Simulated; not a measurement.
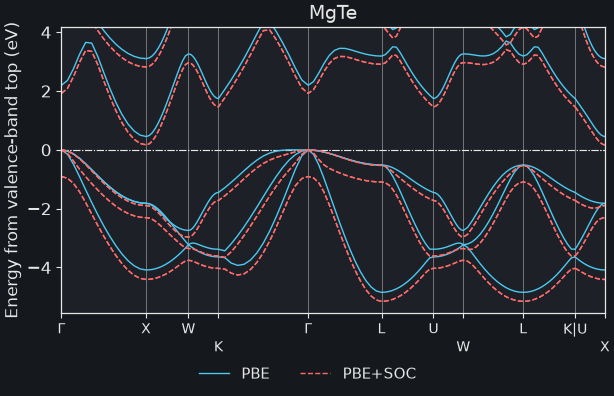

Band structures of rocksalt MgTe, space group Fm-3m (No. 225), 2 atoms in the primitive cell (cubic a = 5.945 Å), by two methods on the same cell. Each is counted from its own valence-band top.

What changes from one method to the other?

PBE gives a gap of 0.45 eV along the path and PBE+SOC gives a gap of 0.17 eV along the path.

Settings. PBE: built-in PAW, no spin polarisation, no spin-orbit coupling, 8×8×8 k mesh, 420 eV cutoff, Fermi-Dirac smearing of 0.05 eV. PBE+SOC: built-in PAW, spin-orbit coupling, no magnetisation, 6×6×6 k mesh, 420 eV cutoff, Fermi-Dirac smearing of 0.05 eV.

LDA, GGA and most meta-GGA functionals understate gaps. The usual form of MgTe is wurtzite or NiAs-type.

Run times: of two timed runs behind this (inputs of 2 atoms), the shorter took 0.82 s of wall time and the longer 4.1 s, on 2 threads of AMD EPYC 9R45 (Zen 5). The hosts were shared, so the times are rough. The program was a development build.
